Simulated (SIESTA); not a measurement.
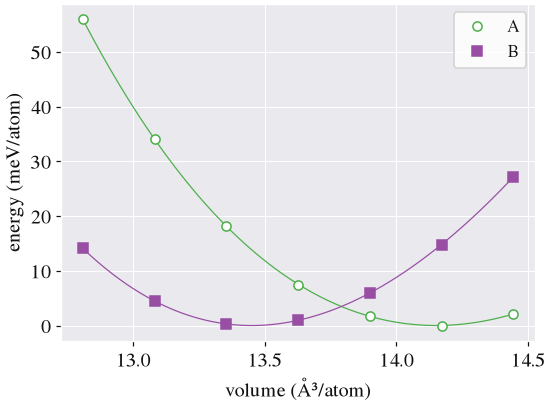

The plot gives the computed energy against volume, with one curve for each functional, for BAs (space group F-43m). The labels are replaced by letters. In alphabetical order the cases are: PBE; PBEsol + D3(BJ).

Method: DFT in numerical atomic orbitals with pseudopotentials, no spin polarisation; energies at scaled volumes of the given cell, shape and fractions fixed, counted from the fit's minimum, third-order Birch-Murnaghan fit (SIESTA 5.4.2). All runs: no spin polarisation.

- k mesh: 10×10×10
- occupations: Fermi–Dirac
- smearing width: 0.05 eV
- potentials: PseudoDojo 0.4 standard, converted to PSML, two zetas on semicore shells

### Which letter stands for which functional?

A: PBE; B: PBEsol + D3(BJ).

Limits of the calculation: mulliken charges mean little with such far-reaching orbitals (PBE).

Cost: 9 timed runs behind this (inputs of 2 atoms) took 38 s to 4.8 min of wall time each (median 42 s), on one thread of AMD EPYC 9R45 (Zen 5) or Intel Xeon Platinum 8488C (Sapphire Rapids). The hosts were shared, so the times are rough.
